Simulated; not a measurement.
# HfC: superlattices

Aim: for HfC, find the formation energy and gap of short-period superlattices.

Method: DFT PBE, scalar-relativistic, plane waves, PAW.

3 further runs of the same task are left out: 2 that didn't finish, 1 set aside as unsound or not needed.

## (1) The system as given

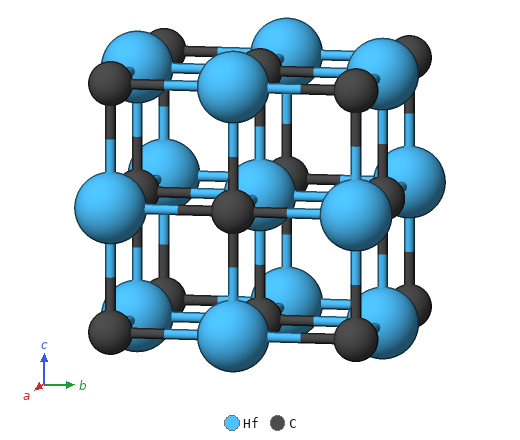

The starting structure, seen slightly off an axis (hafnium blue, carbon dark grey). Atoms on the faces are drawn again on the opposite ones. The cell drawn here is the conventional one.

Coordinates:

```xyz
2
Lattice="0.0000 2.3257 2.3257 2.3257 0.0000 2.3257 2.3257 2.3257 0.0000" Properties=species:S:1:pos:R:3 pbc="T T T"
Hf    2.3257    2.3257    2.3257
C     0.0000    0.0000    0.0000
```

This cell was relaxed beforehand with the same method: volume 12.58 Å³/atom, gap on the mesh none (metal).

## (2) The second end member

ZrC is put into the same structure and relaxed.

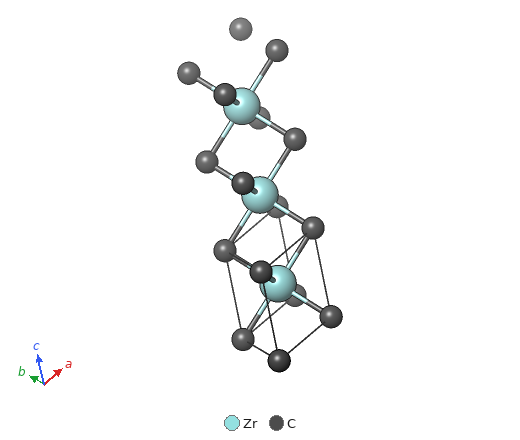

The starting cell, seen slightly off an axis (zirconium light teal, carbon dark grey). 1×1×3 cells are drawn; atoms on the faces stand again on the opposite ones.

## (3) Probe: one point at the start (ZrC)

File input.yaml:

```yaml
crystal:
  lattice:
    - [0.0, 2.3657595687, 2.3657595687]
    - [2.3657595687, 0.0, 2.3657595687]
    - [2.3657595687, 2.3657595687, 0.0]
  atoms:
    - { symbol: Zr, position: [0.5, 0.5, 0.5] }
    - { symbol: C, position: [0.0, 0.0, 0.0] }
basis:
  ecutwfc: 420
kpoints:
  mp_grid: { grid: [6, 6, 6] }
hamiltonian:
  xc: pbe
scf:
  occupations: { method: gaussian, width: 0.1 }
output:
  forces: true
  stress: true
  eigenvalues: true
```

Launch:

```console
dft run input.yaml --threads 2 --pin off --max-ram 5120MiB --backend cpu --events-out ev --progress --plain --runs-dir out
```

Standard output, cut to the lines that bear on the results:

```text
Warning: RAYON_NUM_THREADS=2 ignored (pool sized by the plan → 2); use --threads N
[...]
Pseudopotentials: kind: paw
Pseudopotential: Zr, paw, valence charge 12, recommended cutoff 420 eV (normal), Zr.paw
Pseudopotential: C, paw, valence charge 4, recommended cutoff 420 eV (normal), C.paw
Functional definition: PBE
[...]
Crystal: 2 atoms, lattice volume = 26.481 Å³
Basis set: ecut = 420 eV, 531 PW (Γ), exchange–correlation on 48×48×48 points (8 copies of the dense FFT grid, shifted against one another)
Bands: 12, of which v1, the nominal top of the filled ones, is band 8 counted from 1 (7 counted from 0)
Symmetry: 48 space group operations
Space group: Fm-3m (ITA 225), of the structure as read, at distance tolerance 3.0e-5 Å
[...]
SCF converged after 6 iterations
Free energy (F): -4436.482872 eV
[...]
E sigma→0 (E₀):  -4436.482485 eV
Entropy (-TS):   -0.000774 eV (-0.387 meV/atom)
Fermi energy:    14.461150 eV
[...]
--- Forces (eV/Å), atoms counted from 1 ---
  atom   1  Zr     0.00000000    -0.00000000     0.00000000
  atom   2  C     -0.00000000     0.00000000     0.00000000
[...]
--- Stress (GPa, compression-positive) ---
       -3.062443       0.000000       0.000000
       -0.000000      -3.062443       0.000000
       -0.000000      -0.000000      -3.062443
  P = ⅓ Tr σ = -3.0624 GPa (-30.624 kbar)
--- Band table (eV; the first three rows and the last of 16) ---
  k-point 0: bands = ["-33.6455", "-11.3699", "-11.3699", "-11.3699", "3.3051", "15.4768", "15.4768", "15.4768", "15.6198", "15.6198", "15.6198", "17.2881"]
[...]
```

Run time: 0.7 s. Hardware: 2 threads of Intel Xeon Platinum 8375C at 2.90GHz (Ice Lake), shared host; peak memory 0.41 GiB.

From the probe: pressure -3.1 GPa, largest force 0.00 eV/Å, gap on this mesh none (metal). By this gap the next run takes a mesh of 16×16×16.

## (4) Relaxing cell and atoms (ZrC)

input.yaml, as its differences from that of step 3:

```diff
@@ -11,3 +11,3 @@
 kpoints:
-  mp_grid: { grid: [6, 6, 6] }
+  mp_grid: { grid: [16, 16, 16] }
 hamiltonian:
@@ -20 +20,6 @@
   eigenvalues: true
+relax:
+  adjacent_minimum: "off"
+  f_tol: 0.005
+  max_steps: 80
+  cell: { stress_tol: 0.05 }
```

Launch:

```console
dft run input.yaml --threads 2 --pin off --max-ram 5120MiB --backend cpu --events-out ev --progress --plain --runs-dir out
```

Standard output:

```text
Warning: RAYON_NUM_THREADS=2 ignored (pool sized by the plan → 2); use --threads N
Engine: dft, x86_64-unknown-linux-gnu
[... 4 set-up lines as earlier in the session ...]
  parameter kappa = 0.804
  parameter beta = 0.06672455060314922
  exchange = pbe_x(kappa = kappa, mu = beta*pi^2/3)
  correlation = pbe_c(beta = beta)
Crystal: 2 atoms, lattice volume = 26.481 Å³
Basis set: ecut = 420 eV, 531 PW (Γ), exchange–correlation on 48×48×48 points (8 copies of the dense FFT grid, shifted against one another)
Bands: 12, of which v1, the nominal top of the filled ones, is band 8 counted from 1 (7 counted from 0)
[... 2 set-up lines as earlier in the session ...]
k-points: 145 of 4096
Non-local potential: Zr, projectors of the file, l = 0: 3, l = 1: 2, l = 2: 2, l = 3: 2
Non-local potential: C, projectors of the file, l = 0: 2, l = 1: 2, l = 2: 1
PAW form: soft (Blöchl's): semilocal exchange-correlation on the pseudo side does not see the compensation charge
PAW one-centre angular grid: Zr, 590 points (default); XC on 64 Gauss nodes
PAW one-centre angular grid: C, 110 points (default); XC on 64 Gauss nodes
Initial density: superposition of atomic densities (neutral atoms: chi_scale 0, normalization atom), corrected by the library's trained network
Initial wavefunctions: pseudopotential atomic-orbital guess
Functional: x = pbe(κ = 0.804, μ = 0.2195149727645171), c = pbe(β = 0.06672455060314922)
SCF iter   1: F=—  HF=-4436.492822 eV  |F-HF|=—  |Δ(HF+E_count)|=         —  Δρ=1.63e-3  dr2=7.50e-4  ethr=1.77e-3  ⟨swp⟩=5.0  Hψ=8716  notcnv=0
preconditioner: auto → none  [metal: Δε(μ)=0.044 eV  Ē_g=17.906 eV  σ=0.100 eV  W_gap=0.23  n_scr=8 (ndim 8)  ℏωp=27.0 eV  f_vac=0.000  D(μ)=0.40/eV (n_scr^D=0)  sad-step TF]
SCF iter   2: F=—  HF=-4436.492362 eV  |F-HF|=—  |Δ(HF+E_count)|=   4.60e-4  Δρ=9.69e-4  dr2=2.96e-4  ethr=4.69e-6  ⟨swp⟩=2.6  Hψ=3780  notcnv=0
SCF iter   3: F=—  HF=-4436.492330 eV  |F-HF|=—  |Δ(HF+E_count)|=   3.20e-5  Δρ=2.67e-4  dr2=1.55e-5  ethr=1.85e-6  ⟨swp⟩=2.0  Hψ=2210  notcnv=0
SCF iter   4: F=—  HF=-4436.492324 eV  |F-HF|=—  |Δ(HF+E_count)|=   6.33e-6  Δρ=8.13e-5  dr2=1.32e-6  ethr=9.70e-8  ⟨swp⟩=2.2  Hψ=2836  notcnv=0
iter 5 did not close the SCF: its close was put off for the readings that it lacked (scf_convergence_deferred on its scf_iter line)
SCF iter   5: F=-4436.492323 eV  HF=-4436.492323 eV  |F-HF|=1.64e-11  |Δ(HF+E_count)|=   3.93e-7  Δρ=1.02e-5  dr2=1.44e-8  ethr=8.26e-9  ⟨swp⟩=2.0  Hψ=2881  notcnv=0
SCF iter   6: F=-4436.492323 eV  HF=-4436.492323 eV  |F-HF|=1.67e-9  |Δ(HF+E_count)|=   6.00e-9  Δρ=4.13e-6  dr2=2.50e-9  ethr=8.97e-11  ⟨swp⟩=2.0  Hψ=5397  notcnv=0
SCF 1 converged in 6 iterations: F = -4436.492323 eV  dr2 = 2.50e-9
relax step   1: F+E_penalty+E_count = -4436.49232316 eV  Δ(F+E_penalty+E_count) = +0.000e0 eV  max|allowed force component| = 1.532e-29 eV/Å  Δτ_max = 0.0000 Å  P = -3.138 GPa  Ω = 26.481 Å³  (6 SCF iters, dr2 threshold 1.00e-7 eV, accepted)
Crystal: 2 atoms, lattice volume = 25.745 Å³
Initial density: handed on by an earlier stage of this run
Initial wavefunctions: those handed on with the density
iter 1 solved again at ethr=4.10e-5 eV; its pass at ethr=3.10e-3 eV (dr2=6.56e-3 eV) is discarded
SCF iter   1: F=—  HF=-4436.494879 eV  |F-HF|=—  |Δ(HF+E_count)|=         —  Δρ=4.20e-3  dr2=5.97e-3  ethr=4.10e-5  ⟨swp⟩=1.0  Hψ=12140  notcnv=0
preconditioner: auto → none  [metal: Δε(μ)=0.005 eV  Ē_g=18.039 eV  σ=0.100 eV  W_gap=0.03  n_scr=8 (ndim 8)  ℏωp=27.4 eV  f_vac=0.000  D(μ)=0.38/eV (n_scr^D=0)]
SCF iter   2: F=—  HF=-4436.493648 eV  |F-HF|=—  |Δ(HF+E_count)|=   1.23e-3  Δρ=1.20e-3  dr2=5.29e-4  ethr=3.73e-5  ⟨swp⟩=2.1  Hψ=2036  notcnv=0
SCF iter   3: F=—  HF=-4436.493529 eV  |F-HF|=—  |Δ(HF+E_count)|=   1.19e-4  Δρ=1.57e-4  dr2=6.17e-6  ethr=3.31e-6  ⟨swp⟩=2.0  Hψ=2097  notcnv=0
SCF iter   4: F=—  HF=-4436.493530 eV  |F-HF|=—  |Δ(HF+E_count)|=   9.96e-7  Δρ=2.65e-5  dr2=7.73e-8  ethr=3.86e-8  ⟨swp⟩=2.6  Hψ=2621  notcnv=0
iter 5 did not close the SCF: its close was put off for the readings that it lacked (scf_convergence_deferred on its scf_iter line)
SCF iter   5: F=-4436.493531 eV  HF=-4436.493531 eV  |F-HF|=3.56e-10  |Δ(HF+E_count)|=   8.26e-8  Δρ=2.14e-6  dr2=8.33e-10  ethr=4.83e-10  ⟨swp⟩=2.4  Hψ=2923  notcnv=0
SCF iter   6: F=-4436.493531 eV  HF=-4436.493531 eV  |F-HF|=1.82e-12  |Δ(HF+E_count)|=  3.37e-11  Δρ=2.22e-7  dr2=1.13e-11  ethr=5.21e-12  ⟨swp⟩=1.4  Hψ=4678  notcnv=0
SCF 2 converged in 6 iterations: F = -4436.493531 eV  dr2 = 1.13e-11
relax step   2: F+E_penalty+E_count = -4436.49353058 eV  Δ(F+E_penalty+E_count) = -1.207e-3 eV  max|allowed force component| = 2.787e-29 eV/Å  Δτ_max = 0.0000 Å  P = +3.160 GPa  Ω = 25.745 Å³  energy of the carried Pulay correction = +9.184e-4 eV  (6 SCF iters, dr2 threshold 2.00e-7 eV, accepted)
Crystal: 2 atoms, lattice volume = 26.110 Å³
iter 1 solved again at ethr=1.18e-5 eV; its pass at ethr=3.10e-3 eV (dr2=1.89e-3 eV) is discarded
SCF iter   1: F=—  HF=-4436.496897 eV  |F-HF|=—  |Δ(HF+E_count)|=         —  Δρ=2.12e-3  dr2=1.56e-3  ethr=1.18e-5  ⟨swp⟩=1.0  Hψ=11064  notcnv=0
preconditioner: auto → none  [metal: Δε(μ)=0.021 eV  Ē_g=17.966 eV  σ=0.100 eV  W_gap=0.12  n_scr=8 (ndim 8)  ℏωp=27.2 eV  f_vac=0.000  D(μ)=0.38/eV (n_scr^D=0)]
SCF iter   2: F=—  HF=-4436.496575 eV  |F-HF|=—  |Δ(HF+E_count)|=   3.22e-4  Δρ=6.02e-4  dr2=1.36e-4  ethr=9.74e-6  ⟨swp⟩=2.1  Hψ=2045  notcnv=0
SCF iter   3: F=—  HF=-4436.496545 eV  |F-HF|=—  |Δ(HF+E_count)|=   2.95e-5  Δρ=7.63e-5  dr2=1.41e-6  ethr=8.50e-7  ⟨swp⟩=2.0  Hψ=2095  notcnv=0
iter 4 did not close the SCF: its close was put off for the readings that it lacked (scf_convergence_deferred on its scf_iter line)
SCF iter   4: F=-4436.496546 eV  HF=-4436.496546 eV  |F-HF|=2.29e-8  |Δ(HF+E_count)|=   1.22e-7  Δρ=1.47e-5  dr2=2.57e-8  ethr=8.79e-9  ⟨swp⟩=2.5  Hψ=2650  notcnv=0
iter 5 did not close the SCF: its close was put off for the readings that it lacked (scf_convergence_deferred on its scf_iter line)
SCF iter   5: F=-4436.496546 eV  HF=-4436.496546 eV  |F-HF|=5.00e-11  |Δ(HF+E_count)|=   2.57e-8  Δρ=8.92e-7  dr2=6.24e-11  ethr=1.60e-10  ⟨swp⟩=2.5  Hψ=2924  notcnv=0
SCF iter   6: F=-4436.496546 eV  HF=-4436.496546 eV  |F-HF|=0.00e0  |Δ(HF+E_count)|=  5.55e-11  Δρ=1.14e-7  dr2=2.18e-12  ethr=1.00e-12  ⟨swp⟩=1.0  Hψ=4514  notcnv=0
SCF 3 converged in 6 iterations: F = -4436.496546 eV  dr2 = 2.18e-12
relax step   3: F+E_penalty+E_count = -4436.49654562 eV  Δ(F+E_penalty+E_count) = -3.015e-3 eV  max|allowed force component| = 9.466e-30 eV/Å  Δτ_max = 0.0000 Å  P = -0.066 GPa  Ω = 26.110 Å³  energy of the carried Pulay correction = +4.609e-4 eV  (6 SCF iters, dr2 threshold 2.00e-7 eV, accepted)
Crystal: 2 atoms, lattice volume = 26.102 Å³
iter 1 solved again at ethr=4.98e-9 eV; its pass at ethr=3.10e-3 eV (dr2=7.97e-7 eV) is discarded
SCF iter   1: F=—  HF=-4436.496556 eV  |F-HF|=—  |Δ(HF+E_count)|=         —  Δρ=4.34e-5  dr2=6.53e-7  ethr=4.98e-9  ⟨swp⟩=1.0  Hψ=10628  notcnv=0
preconditioner: auto → none  [metal: Δε(μ)=0.010 eV  Ē_g=17.971 eV  σ=0.100 eV  W_gap=0.05  n_scr=8 (ndim 8)  ℏωp=27.2 eV  f_vac=0.000  D(μ)=0.39/eV (n_scr^D=0)]
SCF iter   2: F=—  HF=-4436.496557 eV  |F-HF|=—  |Δ(HF+E_count)|=   3.64e-7  Δρ=1.24e-5  dr2=5.77e-8  ethr=4.08e-9  ⟨swp⟩=2.1  Hψ=2051  notcnv=0
iter 3 did not close the SCF: its close was put off for the readings that it lacked (scf_convergence_deferred on its scf_iter line)
SCF iter   3: F=-4436.496557 eV  HF=-4436.496557 eV  |F-HF|=1.66e-10  |Δ(HF+E_count)|=   1.29e-8  Δρ=1.57e-6  dr2=5.95e-10  ethr=3.61e-10  ⟨swp⟩=2.0  Hψ=2098  notcnv=0
iter 4 did not close the SCF: its close was put off for the readings that it lacked (scf_convergence_deferred on its scf_iter line)
SCF iter   4: F=-4436.496557 eV  HF=-4436.496557 eV  |F-HF|=1.00e-11  |Δ(HF+E_count)|=  4.46e-11  Δρ=3.04e-7  dr2=1.11e-11  ethr=3.72e-12  ⟨swp⟩=2.6  Hψ=2696  notcnv=0
iter 5 did not close the SCF: its close was put off for the readings that it lacked (scf_convergence_deferred on its scf_iter line)
SCF iter   5: F=-4436.496557 eV  HF=-4436.496557 eV  |F-HF|=9.09e-13  |Δ(HF+E_count)|=  1.09e-11  Δρ=1.70e-8  dr2=1.99e-14  ethr=1.00e-12  ⟨swp⟩=1.0  Hψ=1740  notcnv=0
iter 6 did not close the SCF: its close was put off for the readings that it lacked (scf_convergence_deferred on its scf_iter line)
SCF iter   6: F=-4436.496557 eV  HF=-4436.496557 eV  |F-HF|=0.00e0  |Δ(HF+E_count)|=    0.00e0  Δρ=5.43e-9  dr2=7.15e-15  ethr=1.00e-12  ⟨swp⟩=1.0  Hψ=1740  notcnv=0
SCF iter   7: F=-4436.496557 eV  HF=-4436.496557 eV  |F-HF|=1.82e-12  |Δ(HF+E_count)|=    0.00e0  Δρ=3.11e-9  dr2=3.15e-15  ethr=1.00e-12  ⟨swp⟩=1.0  Hψ=4060  notcnv=0
SCF 4 converged in 7 iterations: F = -4436.496557 eV  dr2 = 3.15e-15
relax step   4: F+E_penalty+E_count = -4436.49655667 eV  Δ(F+E_penalty+E_count) = -1.105e-5 eV  max|allowed force component| = 1.032e-29 eV/Å  Δτ_max = 0.0000 Å  P = -0.001 GPa  Ω = 26.102 Å³  energy of the carried Pulay correction = +4.703e-4 eV  (7 SCF iters, dr2 threshold 1.10e-8 eV, accepted)
Initial wavefunctions: pseudopotential atomic-orbital guess (no wavefunctions were taken with the density)
iter 1 solved again at ethr=4.45e-8 eV; its pass at ethr=3.10e-3 eV (dr2=7.11e-6 eV) is discarded
SCF iter   1: F=—  HF=-4436.496103 eV  |F-HF|=—  |Δ(HF+E_count)|=         —  Δρ=5.01e-5  dr2=1.27e-7  ethr=4.45e-8  ⟨swp⟩=3.2  Hψ=13828  notcnv=0
preconditioner: auto → none  [metal: Δε(μ)=0.010 eV  Ē_g=17.971 eV  σ=0.100 eV  W_gap=0.06  n_scr=8 (ndim 8)  ℏωp=27.2 eV  f_vac=0.000  D(μ)=0.39/eV (n_scr^D=0)]
SCF iter   2: F=—  HF=-4436.496104 eV  |F-HF|=—  |Δ(HF+E_count)|=   1.14e-6  Δρ=2.43e-5  dr2=1.85e-8  ethr=7.92e-10  ⟨swp⟩=2.3  Hψ=2590  notcnv=0
SCF iter   3: F=—  HF=-4436.496104 eV  |F-HF|=—  |Δ(HF+E_count)|=   6.99e-8  Δρ=4.25e-6  dr2=5.34e-10  ethr=1.15e-10  ⟨swp⟩=2.0  Hψ=2339  notcnv=0
iter 4 did not close the SCF: its close was put off for the readings that it lacked (scf_convergence_deferred on its scf_iter line)
SCF iter   4: F=-4436.496104 eV  HF=-4436.496104 eV  |F-HF|=1.82e-12  |Δ(HF+E_count)|=   2.47e-9  Δρ=2.00e-7  dr2=3.37e-12  ethr=3.34e-12  ⟨swp⟩=2.1  Hψ=2358  notcnv=0
iter 5 did not close the SCF: its close was put off for the readings that it lacked (scf_convergence_deferred on its scf_iter line)
SCF iter   5: F=-4436.496104 eV  HF=-4436.496104 eV  |F-HF|=0.00e0  |Δ(HF+E_count)|=  3.64e-12  Δρ=1.06e-8  dr2=2.72e-14  ethr=1.00e-12  ⟨swp⟩=1.0  Hψ=1740  notcnv=0
iter 6 did not close the SCF: its close was put off for the readings that it lacked (scf_convergence_deferred on its scf_iter line)
SCF iter   6: F=-4436.496104 eV  HF=-4436.496104 eV  |F-HF|=0.00e0  |Δ(HF+E_count)|=    0.00e0  Δρ=2.34e-9  dr2=1.14e-15  ethr=1.00e-12  ⟨swp⟩=1.0  Hψ=1740  notcnv=0
iter 7 did not close the SCF: its close was put off for the readings that it lacked (scf_convergence_deferred on its scf_iter line)
SCF iter   7: F=-4436.496104 eV  HF=-4436.496104 eV  |F-HF|=1.82e-12  |Δ(HF+E_count)|=  1.82e-12  Δρ=4.47e-10  dr2=4.32e-17  ethr=1.00e-12  ⟨swp⟩=1.0  Hψ=1740  notcnv=0
SCF iter   8: F=-4436.496104 eV  HF=-4436.496104 eV  |F-HF|=0.00e0  |Δ(HF+E_count)|=    0.00e0  Δρ=2.08e-10  dr2=1.30e-17  ethr=1.00e-12  ⟨swp⟩=2.0  Hψ=4984  notcnv=0
SCF 5 converged in 8 iterations: F = -4436.496104 eV  dr2 = 1.30e-17
relax step   5: F+E_penalty+E_count = -4436.49610396 eV  Δ(F+E_penalty+E_count) = +4.527e-4 eV  max|allowed force component| = 1.065e-29 eV/Å  Δτ_max = 0.0000 Å  P = -0.027 GPa  Ω = 26.102 Å³  stress off target by 2.71e-2 GPa  SCF on the basis re-selected at this cell (its energy is not comparable with the rows above)  (8 SCF iters)
basis re-selected at this cell: Δ(F+E_penalty+E_count) = +4.527e-4 eV, ΔP = -0.026 GPa vs the last step (what re-selecting the basis moved, of the pressure what is left beyond the Pulay correction that the steps carried, after the strain that the cell walked since its last selection, with what the two solves' SCF thresholds leave and, on support functions, any second-order correction that the steps lacked; it is no measure of the basis error at this ecutwfc). This SCF's stress stands 2.71e-2 GPa from its target on what of the cell is left free (relax.cell.stress_tol is 5.00e-2 GPa) and its largest allowed force component is 1.06e-29 eV/Å (relax.f_tol is 5.00e-3 eV/Å): within both
SCF converged after 8 iterations
Free energy (F): -4436.496104 eV
Harris-Foulkes:  -4436.496104 eV  (|F-HF|=0.00e0)
Internal energy: -4436.494168 eV  (E = F + TS)
E sigma→0 (E₀):  -4436.495136 eV
Entropy (-TS):   -0.001936 eV (-0.968 meV/atom)
Fermi energy:    14.764552 eV
--- Per-component energies (eV) ---
  E_band       = -50.257858
  E_kinetic    = 422.201465
  E_local      = -597.507786  (includes V_loc(G=0)·N_el)
  E_nonlocal   = 104.384348
  E_hartree    = 179.353949
  E_xc         = -211.333786
  E_vxc        = -252.643851  (∫ρ·V_xc dr)
  E_paw        = -3051.986681  (= ΣΔE_a)
  E_vpaw       = -85.399966  (= ΣTr[D̂ρ^β])
  E_aug_tail   = 0.000034  (compensation charges beyond the density's cutoff)
  E_ewald      = -1281.605711
  E_smearing   = -0.001936  (= −TS)
  E_closure    = 0.000000  (closes the sum)
  Σ components = -4436.496104   (vs F -4436.496104, Δ=0.00e0)
--- Forces (eV/Å), atoms counted from 1 ---
  atom   1  Zr     0.00000000    -0.00000000     0.00000000
  atom   2  C     -0.00000000     0.00000000    -0.00000000
  max |Σ_I F_I| component: 2.08e-29 eV/Å
--- Stress (GPa, compression-positive) ---
       -0.027059      -0.000000      -0.000000
       -0.000000      -0.027059      -0.000000
        0.000000      -0.000000      -0.027059
  P = ⅓ Tr σ = -0.0271 GPa (-0.271 kbar)
--- Band table (eV; the first three rows and the last of 145) ---
  k-point 0: bands = ["-33.3437", "-11.0598", "-11.0598", "-11.0598", "3.4857", "15.7082", "15.7082", "15.7082", "15.8681", "15.8681", "15.8681", "17.5721"]
  k-point 1: bands = ["-33.3399", "-11.0942", "-11.0628", "-11.0628", "3.5742", "14.9697", "15.1679", "15.1679", "16.0803", "16.0803", "16.4022", "18.0830"]
  k-point 2: bands = ["-33.3293", "-11.1909", "-11.0713", "-11.0713", "3.8307", "14.0217", "14.3920", "14.3920", "16.3663", "16.3663", "16.8249", "19.1118"]
  k-point 144: bands = ["-33.2116", "-11.5617", "-11.5617", "-11.3604", "5.3354", "12.1488", "12.4361", "12.4361", "18.0453", "18.0453", "20.4085", "21.7717"]
--- Relaxed structure (4 steps of the walk, 4 accepted, 1 SCFs on fresh bases) ---
  F+E_penalty+E_count = -4436.49610396 eV   max|allowed force component| = 1.065e-29 eV/Å   (the final SCF, on the basis selected at the relaxed cell)
  cell:  # Å, volume = 26.1020 Å³
    - [8.27699398390481e-34, 2.354404264211543, 2.354404264211543]
    - [2.354404264211543, 3.477442133973714e-33, 2.354404264211543]
    - [2.354404264211543, 2.354404264211543, 4.356393809648203e-33]
  atoms:
    - { symbol: Zr, position: [0.5, 0.5, 0.5] }
    - { symbol: C, position: [1.8020115972124612e-36, -1.6960109150189758e-36, -6.784043660069205e-36] }
```

Run time: 13 s. Hardware: 2 threads of Intel Xeon Platinum 8375C at 2.90GHz (Ice Lake), shared host; peak memory 0.49 GiB.

The steps of the relaxation:

| step | energy from step 1 (eV/cell) | largest force component (eV/Å) | pressure (GPa) | volume (Å³) |
| --- | --- | --- | --- | --- |
| 1 | 0.0000 | 0.0000 | -3.14 | 26.48 |
| 2 | -0.0012 | 0.0000 | 3.16 | 25.75 |
| 3 | -0.0042 | 0.0000 | -0.07 | 26.11 |
| 4 | -0.0042 | 0.0000 | 0.00 | 26.10 |
| 5 | -0.0038 | 0.0000 | -0.03 | 26.10 |

Step 1 is the start. Step 5 repeats the geometry before on a plane-wave basis chosen anew for that cell, so the energy can jump there without any move; the table keeps such jumps.

| input's cell | before | after | change |
| --- | --- | --- | --- |
| a (Å) | 3.346 | 3.330 | -0.5 % |
| b (Å) | 3.346 | 3.330 | -0.5 % |
| c (Å) | 3.346 | 3.330 | -0.5 % |
| volume (Å³/atom) | 13.24 | 13.05 | -1.4 % |

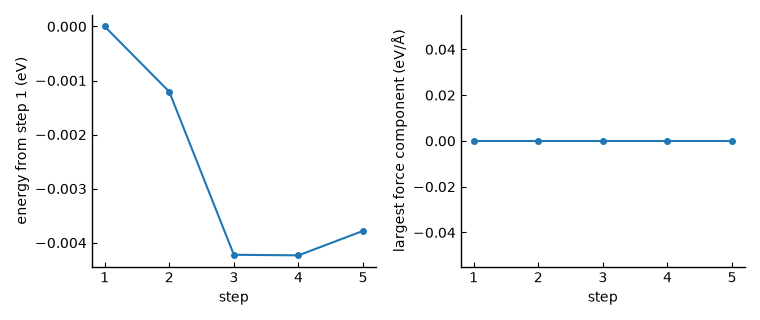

Energy and largest force along the relaxation.

## (5) The 1/5 superlattice along [111]

m/n counts planes of the exchanged element. Cell and atoms relax; the formation energy counts from both relaxed end members (-7987.0704 eV an atom, and -2218.2476 eV an atom for ZrC).

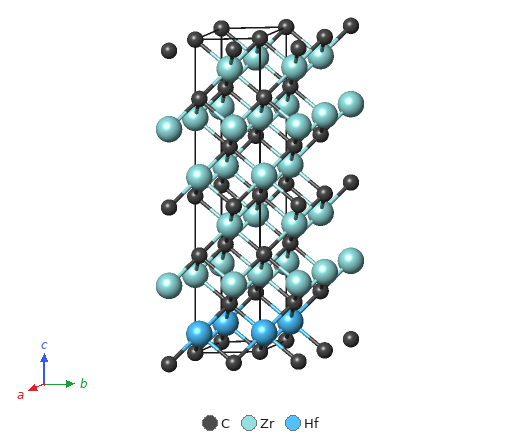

As built, seen slightly off an axis (carbon dark grey, zirconium light teal, hafnium blue). 2×2×1 cells are drawn; atoms on the faces stand again on the opposite ones.

[end of part 1 of 4]
